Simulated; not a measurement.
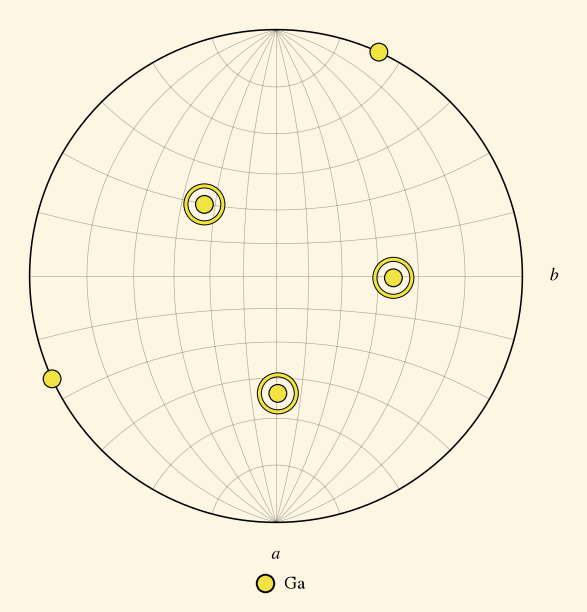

Crystal: Ga3Co, the geometry relaxed at fixed volume with the program, DFT PBE, scalar-relativistic, plane waves, PAW. Directions from one cobalt atom at (0.343, 0.343, 0) to its bonded neighbours, in stereographic projection down c (filled: above the plane of the page or in it, open: below). The drawing is computed from the coordinates (standard cell, symmetry found to 0.002 Å).

Neighbours are counted up to 2.72 Å for Ga.

```
Ga Co
1.0
     6.36082    0.00000    0.00000
     0.00000    6.36082    0.00000
     0.00000    0.00000    6.65657
Ga Co
12 4
Direct
  0.15256 0.15256 0.25967
  0.34744 0.65256 0.75967
  0.84744 0.84744 0.25967
  0.65256 0.34744 0.75967
  0.65256 0.34744 0.24033
  0.84744 0.84744 0.74033
  0.34744 0.65256 0.24033
  0.15256 0.15256 0.74033
  0.00000 0.50000 0.00000
  0.00000 0.50000 0.50000
  0.50000 0.00000 0.50000
  0.50000 0.00000 0.00000
  0.34260 0.34260 0.00000
  0.15740 0.84260 0.50000
  0.65740 0.65740 0.00000
  0.84260 0.15740 0.50000
```

How many neighbours are there, and at what angles?

Answer. 8: 2 Ga at 2.40 Å, 2 Ga at 2.43 Å, 4 Ga at 2.54 Å. Angles between bonds: 65° (2×), 72° (4×), 76° (4×), 78° (2×), 87° (4×), 91° (1×), 112° (2×), 134° (4×), 139° (1×), 147° (4×).

What is the site's symmetry in the crystal?

Answer. Point group mm2 (C2v), order 4: one twofold axis, two mirror planes. In No. 136, P4₂/mnm this is Wyckoff position 4f.

Cost: the PBE fixed-volume relaxation behind this (16 atoms in its input) needed 61 s (wall time) on 4 threads (processor not recorded). The program was a development build.
